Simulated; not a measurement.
System: Ta, space group Im-3m (No. 229).

Structure:
```yaml
crystal:
  lattice:
    - [-1.65128, 1.65128, 1.65128]
    - [1.65128, -1.65128, 1.65128]
    - [3.30256, 3.30256, 0.00000]
  atoms:
    - { symbol: Ta, position: [0.00000, 0.00000, 0.00000] }
    - { symbol: Ta, position: [0.50000, 0.50000, 0.50000] }
```

Displacement pattern for amplitude 1 (x, y, z for each atom, in the order of the cell):
```json
{"atom": "Ta1", "x": "0.00", "y": "0.00", "z": "-1.00"}
{"atom": "Ta2", "x": "0.00", "y": "0.00", "z": "1.00"}
```

Calculation: a normal mode of the cell frozen into a crystal at growing amplitude, by plane-wave density functional theory with PAW datasets, free energies less that of the undisturbed cell; scalar-relativistic. Level: PBE, no spin polarisation.

wave cutoff 420 eV; k mesh 18×18×10; occupations Gaussian; smearing width 0.15 eV; k shift (0, 0, 0) (mesh steps); start as given.

The points at mode amplitude −0.15, −0.05, 0.1 and 0.2 follow from computed ones by symmetry.

Describe the result: the energy change against mode amplitude. The mode amplitude takes the values −0.200, −0.150, −0.100, −0.050, 0.000, 0.025, 0.050, 0.075, 0.100, 0.125, 0.150, 0.175, 0.200 Å.

The energy rises on both sides of the starting structure, which is therefore the lowest of these points. The energy change is 455.6 meV/cell at mode amplitude −0.200 Å and 455.6 meV/cell at 0.200 Å; the lowest computed point is at mode amplitude 0.000 Å (0.0 meV/cell). The harmonic force constant k (E = k x²/2 near the start) is 28.5 eV/Å². The phonon wavenumber is 146 cm⁻¹.

| mode amplitude, largest move (Å) | energy change (meV/cell) |
| --- | --- |
| −0.200 | 455.6 |
| −0.150 | 282.5 |
| −0.100 | 134.6 |
| −0.050 | 35.0 |
| 0.000 | 0.0 |
| 0.025 | 8.8 |
| 0.050 | 35.0 |
| 0.075 | 77.5 |
| 0.100 | 134.6 |
| 0.125 | 203.9 |
| 0.150 | 282.5 |
| 0.175 | 367.7 |
| 0.200 | 455.6 |

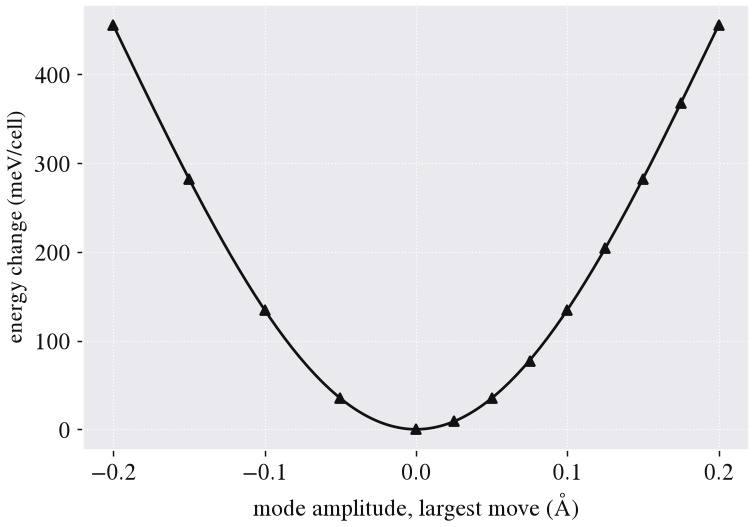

Keep in mind: reference crystal is not relaxed.

Cost: 9 of the runs behind this (PBE single point; inputs of 2 atoms) took 7.2 to 7.8 s of wall time each (median 7.5 s), on 2 threads of Arm Neoverse V1. Launch command: `dft run input.yaml --threads 2 --pin off --max-ram 5120MiB --backend cpu --events-out ev --progress --plain --runs-dir out`. The hosts were shared, so the times are rough. The program was a development build.
